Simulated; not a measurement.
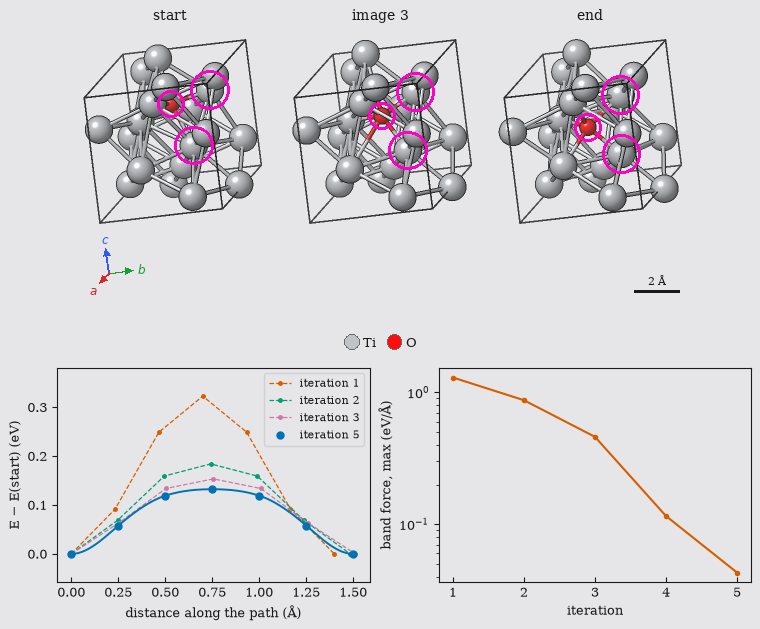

A search for the minimum-energy path of a defect cell of composition Ti$_{18}$O (19 atoms in the cell) by the nudged elastic band. Images are numbered from 0 (start) to 6 (end). The plot follows the band through its iterations. The picture is a ball-and-stick view of the simulation cell (origin moved), seen slightly off an axis. The atoms that move most are ringed. Bonds to atoms that aren't drawn are left out.

All numbers below come from DFT PBE, scalar-relativistic, plane waves, PAW.

The input:
```yaml
crystal:
  lattice:
    - [2.2897681504, -3.9659947741, 5.6643452958]
    - [2.2897681504, 3.9659947741, 5.6643452958]
    - [-4.5795363009, 0.0, 5.6643452958]
  atoms:
    - { symbol: Ti, position: [0.3332822304, 0.3314423707, 0.3397076593] }
    - { symbol: Ti, position: [0.498703953, 0.4982486629, 0.5033189113] }
    - { symbol: Ti, position: [0.6689151866, 0.6670469643, 0.6635891226] }
    - { symbol: Ti, position: [0.8347327752, 0.8337804297, 0.8272033515] }
    - { symbol: Ti, position: [1.0090752897, -0.0192305879, -0.0074711455] }
    - { symbol: Ti, position: [0.1850873326, 0.158476414, 0.1741810192] }
    - { symbol: Ti, position: [0.7036249016, 0.4631708795, 0.0833529616] }
    - { symbol: Ti, position: [0.9126243944, 0.5911109719, 0.250273585] }
    - { symbol: Ti, position: [0.0833844363, 0.7370462803, 0.4295354735] }
    - { symbol: Ti, position: [0.2476573708, 0.9190263438, 0.5832695905] }
    - { symbol: Ti, position: [0.4296554591, 0.0829530357, 0.7373740452] }
    - { symbol: Ti, position: [0.5756482476, 0.2536491341, 0.9166470384] }
    - { symbol: Ti, position: [0.071180792, 0.4070977864, 0.7719859326] }
    - { symbol: Ti, position: [0.2542294465, 0.5822399367, 0.9151250435] }
    - { symbol: Ti, position: [0.3914372564, 0.7751687724, 0.0839630324] }
    - { symbol: Ti, position: [0.5841401086, 0.9123661228, 0.252245456] }
    - { symbol: Ti, position: [0.7593836472, 0.095498466, 0.3945395347] }
    - { symbol: Ti, position: [0.9152256833, 0.2513531212, 0.5832786057] }
    - { symbol: O, position: [0.9441229932, 0.2220257766, 0.0833747306] }
basis:
  ecutwfc: 420
  xc_grid: 2
kpoints:
  mp_grid: { grid: [4, 4, 4], shift: [0.5, 0.5, 0.5] }
hamiltonian:
  xc: pbe
scf:
  occupations: { method: gaussian, width: 0.1 }
output:
  forces: true
neb:
  images: 5
  f_tol: 0.05
  max_iterations: 70
  order_check: false
  final_atoms:
    - { symbol: Ti, position: [0.3397076593, 0.3314423707, 0.3332822304] }
    - { symbol: Ti, position: [0.5033189113, 0.4982486629, 0.498703953] }
    - { symbol: Ti, position: [0.6635891226, 0.6670469643, 0.6689151866] }
    - { symbol: Ti, position: [0.8272033515, 0.8337804297, 0.8347327752] }
    - { symbol: Ti, position: [0.9925288545, -0.0192305879, 0.0090752897] }
    - { symbol: Ti, position: [0.1741810192, 0.158476414, 0.1850873326] }
    - { symbol: Ti, position: [0.7719859326, 0.4070977864, 0.071180792] }
    - { symbol: Ti, position: [0.9151250435, 0.5822399367, 0.2542294465] }
    - { symbol: Ti, position: [0.0839630324, 0.7751687724, 0.3914372564] }
    - { symbol: Ti, position: [0.252245456, 0.9123661228, 0.5841401086] }
    - { symbol: Ti, position: [0.3945395347, 0.095498466, 0.7593836472] }
    - { symbol: Ti, position: [0.5832786057, 0.2513531212, 0.9152256833] }
    - { symbol: Ti, position: [0.0833529616, 0.4631708795, 0.7036249016] }
    - { symbol: Ti, position: [0.250273585, 0.5911109719, 0.9126243944] }
    - { symbol: Ti, position: [0.4295354735, 0.7370462803, 0.0833844363] }
    - { symbol: Ti, position: [0.5832695905, 0.9190263438, 0.2476573708] }
    - { symbol: Ti, position: [0.7373740452, 0.0829530357, 0.4296554591] }
    - { symbol: Ti, position: [0.9166470384, 0.2536491341, 0.5756482476] }
    - { symbol: O, position: [1.0833747306, 0.2220257766, -0.0558770068] }
```

Launched with:
```bash
dft run input.yaml --threads 4 --pin off --max-ram 10240MiB --backend cpu --events-out ev --progress --plain --runs-dir out
```

Question: Did the band converge, and can the barrier be trusted?

Answer: The run is converged, with reservations. The band converged in 5 iterations. The largest component of the band force went from 1.3 to 0.043 eV/Å. The climbing image converged on the top of the path. Its curvatures weren't checked. The first iteration put the highest image at 0.323 eV. The two ends have the same energy, and the highest point, image 3, lies 0.132 eV above the start.

Limits of the set-up: the periodic images lie only 7.3 Å apart, so the values are limited by the cell's size.

Cost: 13 min on 4 threads of Intel(R) Xeon(R) 6975P-C (Granite Rapids), with other jobs on the host, peak memory 5.3 GiB.
